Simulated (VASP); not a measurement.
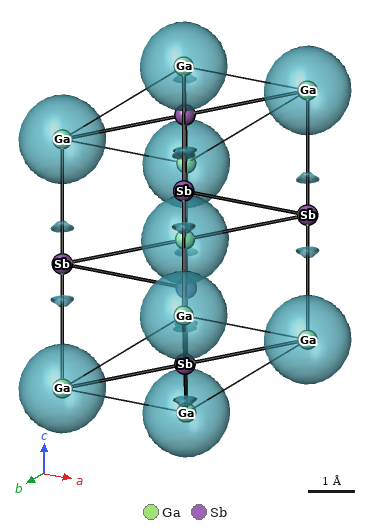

GaSb. Isosurface of the valence electron density at 0.4 e/Å³ (cyan), seen at an oblique angle. Sticks mark near contacts.

Space group Immm; a cell that goes back to a database of computed crystals (as listed there, or changed since), not necessarily the ambient phase.

Method: VASP 6.6.1, Kohn-Sham DFT of a periodic cell, PBE, VASP PAW PBE potentials, recommended.

In a PAW calculation such maps are meaningful between the atoms, not at the nuclei.

Which contacts does the surface bridge?

At this value the density breaks into separate islands; it holds about 55 % of the electrons treated as valence. It bridges none of the near contacts. It is pinched off along the shortest Ga–Sb (2.89 Å), Sb–Sb (3.11 Å) and Ga–Sb (3.09 Å) contacts. On the grid the lowest density along these lines, outside the cores, is 0.26 e/Å³ (Ga–Sb, 2.89 Å), 0.23 e/Å³ (Sb–Sb, 3.11 Å) and 0.18 e/Å³ (Ga–Sb, 3.09 Å).

Timing: the PBE single point behind this (2 atoms in its input) took 24 s on one MPI rank of Intel Xeon Platinum 8488C (Sapphire Rapids). The command was `mpirun -np 1 vasp_std > vasp.out`. The host was shared, so the time is rough.
